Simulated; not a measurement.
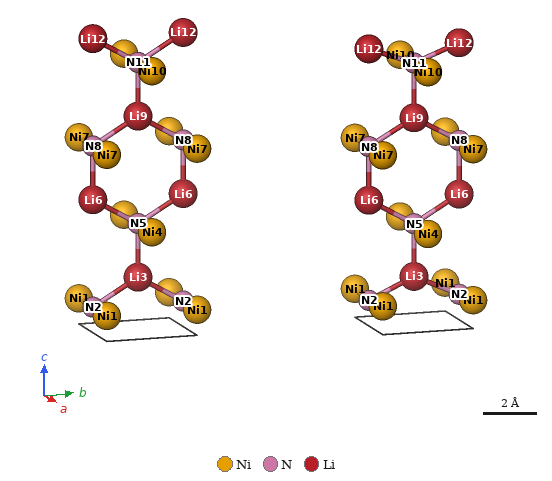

Two geometries of a slab of composition LiNiN (cut from the P-6m2 phase), drawn at one scale. One is the start of a relaxation, the other its converged end. The picture is a ball-and-stick view of the cell of the calculation, outlined in the plane, without the vacuum, seen slightly off an axis.

Computed with DFT PBE, scalar-relativistic, plane waves, PAW. Set-up: plane-wave cutoff 420 eV; k-point mesh 10 × 10 × 1; occupations gaussian; smearing width 0.1 eV; no spin polarisation; dipole correction; atoms relaxed in a fixed cell; force threshold 0.02 eV/Å; at most 60 steps.

Q: Which of the two is the end point?

A: The right one is the relaxed one. Case: (1 0 0) slab, atoms relaxed. The slab is the (1 0 0) face of LiNiN. The energy falls by 0.163 eV per cell of the calculation in 8 accepted moves (9 points after the start). The largest force component goes from 0.76 to 0.016 eV/Å. 1 step only repeated the SCF at the same geometry. The atom that moves furthest relative to the layer's centre is Li12 (0.40 Å along the normal (−c)). Largest moves by element: Li 0.40 Å, Ni 0.37 Å, N 0.26 Å. The cell doesn't change. Among the contacts that change: N11–Li12 2.099 → 1.938 Å, N2–Li3 2.099 → 1.993 Å, Li9–N11 2.099 → 2.141 Å, Li3–N5 2.099 → 2.062 Å. Among the angles between lasting bonds that change: Li12–N11–Li12 120.0° → 139.4°, N11–Li12–N11 120.0° → 139.4°, Li3–N2–Li3 120.0° → 131.7°. The run took about 27 core-minutes on a shared host.
